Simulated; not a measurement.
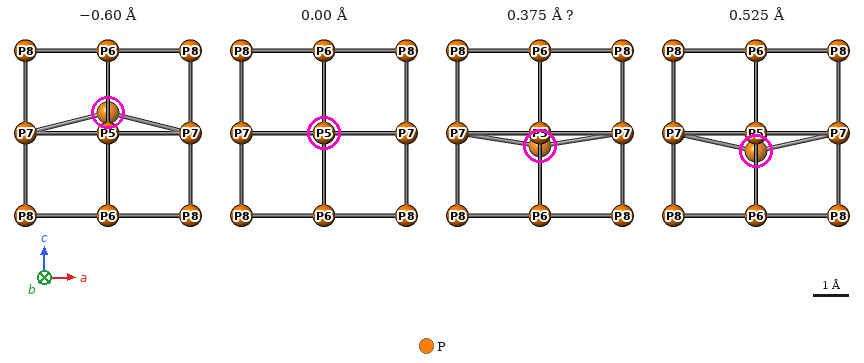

Crystalline P (Pm-3m): a P atom (one in each cell of 8 atoms) is moved towards the nearest copy of atom 2 (P) at 2.407 Å, all else fixed. The picture is a ball-and-stick view of the cell of the calculation, seen along the b axis. The ringed atoms are those of the scanned coordinate.

Method: DFT PBE+D3(BJ), scalar-relativistic, plane waves, PAW. Set-up: plane-wave cutoff 420 eV; k-point mesh 12 × 12 × 12; occupations gaussian; smearing width 0.15 eV; no spin polarisation. Energies (free energies at the smearing named) are counted from the relaxed crystal.

```tsv
displacement (Å)	ΔE (eV/cell)
−0.600	2.10
−0.300	0.25
0.000	0.00
0.150	0.05
0.375	?
0.450	0.82
0.525	1.34
```

Question: Fill in the missing row.

Answer: A straight line between the two neighbours gives 0.63 eV/cell. A cubic through the four nearest rows (0.000, 0.150, 0.450, 0.525) gives, with Lagrange weights, (−0.0714)(0.00) + (0.2500)(0.05) + (1.2500)(0.82) + (−0.4286)(1.34) = 0.46 eV/cell. The calculation gives 0.47 eV/cell, so the cubic is 0.01 eV/cell too low and the straight line 0.16 eV/cell too high, as the curve bends upwards here.

The whole profile:

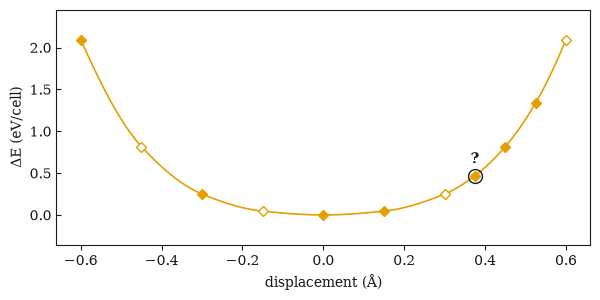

Timing: 7 of the runs behind this (PBE+D3(BJ) single point; inputs of 8 atoms) needed 28 to 44 s of wall time each (median 33 s), on one thread of Intel Xeon Platinum 8488C (Sapphire Rapids). Launch command: `dft run input.yaml --threads 1 --pin off --max-ram 2560MiB --backend cpu --events-out ev --progress --plain --runs-dir out`. The hosts were shared, so the times are rough. The program was a development build.
